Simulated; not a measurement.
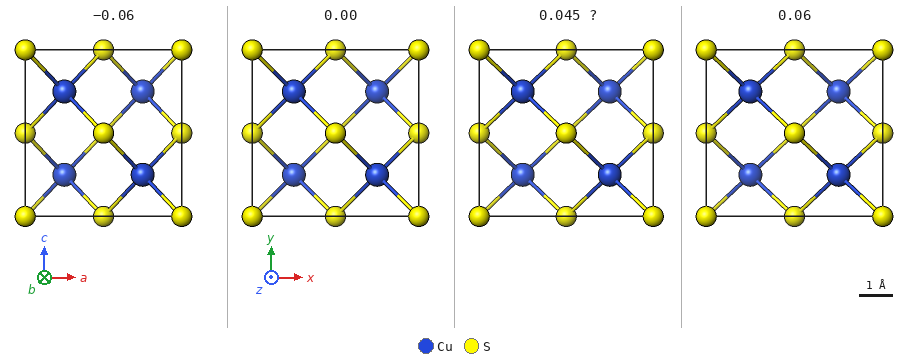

A scan of solid CuS (F-43m): the cell is strained along x alone, with the atoms kept at their fractional coordinates. x, y and z are the Cartesian axes of the input. The picture is a ball-and-stick view of the conventional cell (4 times the calculation's cell), seen along the b axis. Lengths and directions refer to the drawn axes.

Level of theory: DFT PBEsol, scalar-relativistic, plane waves, PAW. (plane-wave cutoff 420 eV; k-point mesh 16 × 16 × 16; occupations gaussian; smearing width 0.15 eV; no spin polarisation). Energies (free energies at the smearing named) are counted from the cell as listed in its source, which wasn't relaxed.

```
 strain  ΔE (meV/atom)
−0.0600            8.8
−0.0450            2.4
−0.0300           −1.1
−0.0150           −1.8
 0.0000            0.0
 0.0150            4.3
 0.0300           11.0
 0.0450              ?
 0.0525           25.1
 0.0600           30.9
```

**Fill in the missing row.**

A straight line between the two neighbours gives 20.4 meV/atom. A cubic through the four nearest rows (0.0150, 0.0300, 0.0525, 0.0600) gives, with Lagrange weights, (−0.0667)(4.3) + (0.3333)(11.0) + (1.0667)(25.1) + (−0.3333)(30.9) = 19.9 meV/atom. The calculation gives 19.9 meV/atom, so the cubic is right to the digits shown and the straight line 0.5 meV/atom too high, as the curve bends upwards here.

The whole profile:

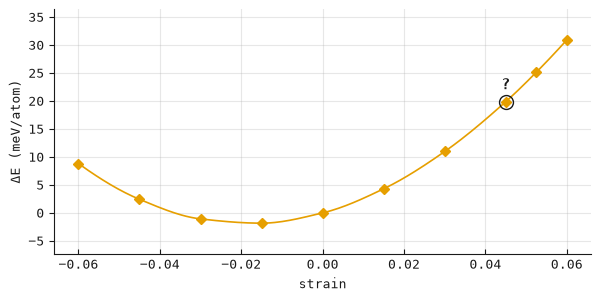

Run times: 10 of the runs behind this (PBEsol single point; inputs of 2 atoms) needed 3.5 to 11 s of wall time each (median 8.3 s), on one thread (processor not recorded). The program was a development build.
